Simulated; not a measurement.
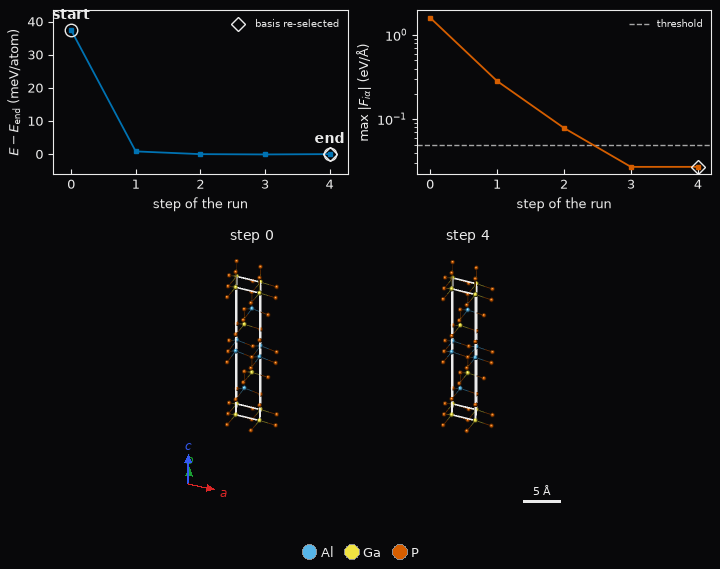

First and last geometry of a relaxation of solid AlGaP2 (a generated structure, set up in R3m) (coarse preliminary run), with the history of the run. Style: ball-and-stick. Shown: the conventional cell (3 times the calculation's cell), from a free direction. Lengths and directions refer to the drawn axes.

Case: In → Al on all its sites, cell and atoms relaxed.

Theory: DFT PBEsol, scalar-relativistic, plane waves, PAW. Set-up: plane-wave cutoff 420 eV; k-point mesh 6 × 6 × 6; occupations gaussian; smearing width 0.1 eV; no spin polarisation; cell and atoms relaxed; force threshold 0.05 eV/Å; at most 60 steps.

**Read the history and describe the run.**

It converged. The largest move relative to the cell is that of a P atom, 0.11 Å along +c. By element the largest moves are P 0.11 Å, Al 0.02 Å. Ga stays in place. The volume changes by −2.4 %, with a = b 3.882 → 3.860 Å (−0.6 %), c 19.111 → 18.882 Å (−1.2 %). Some distances before and after: Al–P 2.468 → 2.368 Å, Ga–P 2.280 → 2.360 Å, Al–P 2.422 → 2.361 Å, Ga–P 2.350 → 2.362 Å. Bond angles that change, for instance: P–Al–P 106.5° → 109.6°, Al–P–Al 106.5° → 109.6°, Al–P–Ga 112.3° → 109.3°. The space group stays R3m (No. 160). Over 3 accepted moves (4 points after the start) the energy falls by 37.4 meV per atom. Largest force component: 1.6 eV/Å at the start, 0.027 eV/Å at the end. Pressure: −1.67 GPa at the start and 0.02 GPa at the end. At 1 point the geometry stayed and the basis and grid were re-selected for the new cell (energy shift of 0.1 meV per atom at most each time). The run took 19 s on 2 threads of Intel(R) Xeon(R) Platinum 8259CL CPU @ 2.50GHz (Skylake/Cascade Lake), with other jobs on the host, peak memory 0.47 GiB.

```
step  E − E(0), meV/atom  largest force component, eV/Å  pressure, GPa  volume, Å³/atom                      note
   0                0.00                         1.6108          -1.67           20.789                          
   1              -36.60                         0.2849          -0.03           20.317                          
   2              -37.42                         0.0787           0.04           20.296                          
   3              -37.51                         0.0272           0.02           20.299                          
   4              -37.42                         0.0272           0.02           20.299  same geometry, new basis
```
